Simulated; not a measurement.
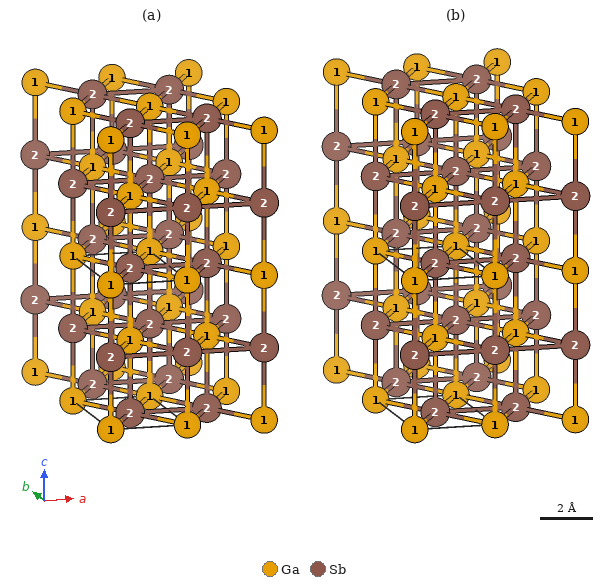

Left: a symmetric starting cell of GaSb. Right: the same structure after one change, at the same scale. Style: ball-and-stick. Shown: the conventional cell (2 times the calculation's cell), repeated 2 × 2 × 2 with one cell outlined, slightly off an axis. Lengths and directions refer to the drawn axes.

Method: DFT PBEsol, scalar-relativistic, plane waves, PAW. (plane-wave cutoff 420 eV; k-point mesh 16 × 16 × 16; occupations gaussian; smearing width 0.1 eV; no spin polarisation)

### What was changed?

The cell is strained by +4.8 % along a, +3.6 % along b, +2.9 % along c (volume +11.7 %), the atoms keeping their fractional coordinates. No relaxation follows. The starting cell wasn't computed here and needn't be at equilibrium, so the pressure needn't be due to the change alone.

### And its effect?

Among the bonded contacts that change: Sb–Sb 3.112 → 3.260 Å, Ga–Sb 3.095 → 3.216 Å, Ga–Sb 2.893 → 2.976 Å. The space group stays Immm (No. 71). The pressure is −7.0 GPa (not all of it need come from the change, since the unchanged cell can be under pressure at this level too). The principal stresses (compression positive) are −6.6 GPa along a, −6.8 GPa along c, −7.5 GPa along b. All forces vanish by symmetry.

Run time: the PBEsol single point behind this (2 atoms in its input) took 53 s (wall time) on one thread (processor not recorded). The program was a development build.
